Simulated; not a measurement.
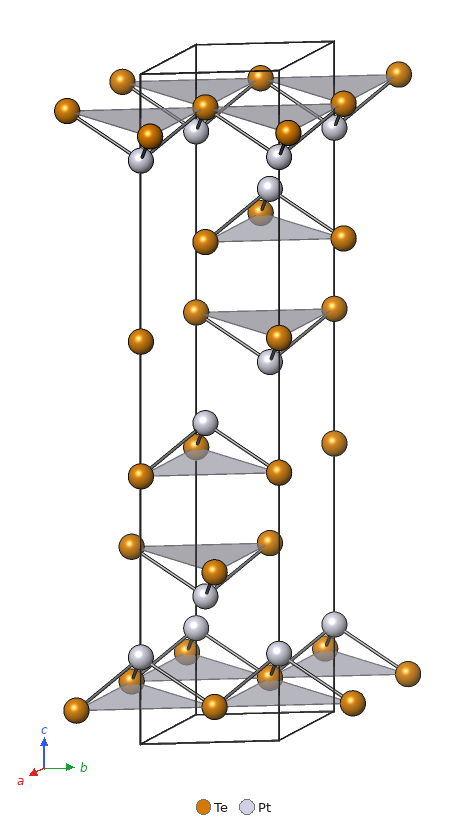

An orthographic polyhedral view of the structure, slightly off an axis. One conventional unit cell is outlined, and atoms on its boundary appear in each equivalent place. Some neighbours outside the box are added. Cell: a = 3.97 Å, b = 3.97 Å, c = 19.64 Å, α = 90.00°, β = 90.00°, γ = 120.00°.

It derives from a structure as deposited in the Crystallography Open Database. Earlier steps of the study may have refined or changed the cell and positions. It was run through an electronic-structure code as a DFT input.

Give a description of the structure.

Formula: TePt. Its lattice is rhombohedral (trigonal R), its space group R-3m (No. 166). One cell contains 6 Te, 6 Pt, 12 atoms in all. Te bonds to three Pt in a trigonal pyramidal arrangement at about 2.6 Å. The coordination shell of Pt holds three Te in a trigonal pyramidal arrangement at about 2.6 Å. Some metal-metal contacts may not be counted. The contacts within bonding distance build TePt layers parallel to (001).

Calculation details: unnamed code, DFT PBE+D3(BJ), scalar-relativistic, plane waves, PAW; 420 eV cutoff, k-points about 0.15 Å⁻¹ apart, Gaussian smearing of 0.1 eV, no spin polarisation.

Is the electronic structure metallic or gapped?

No gap: in this calculation bands cross the Fermi level.

List the Bader charges.

Te +0.39 e; Pt -0.39 e.

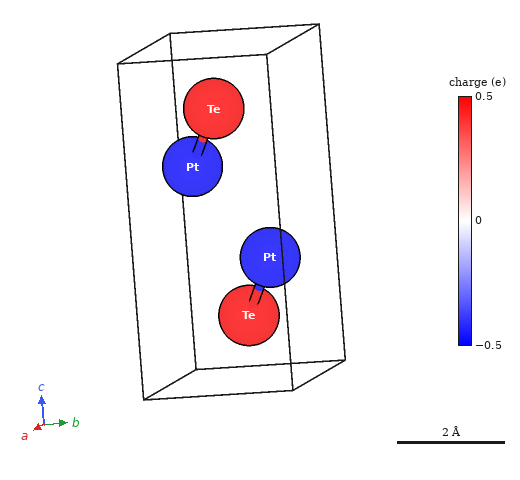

The atoms coloured by those charges. The run's cell of 4 atoms is drawn in a reduced setting, so axes and origin can differ from the first picture.

Can this geometry be taken as optimised?

Yes. All forces vanish to within 0.01 eV/Å. The pressure is 0.0 GPa, close to zero.

Time and hardware: a run of the PBE+D3(BJ) single point behind this (4 atoms in its input) took 3.1 min on one thread (processor not recorded). Command: `dft run input.yaml --threads 1 --pin off --max-ram 2560MiB --backend cpu --events-out ev --progress --plain --runs-dir out`. The program was a development build.
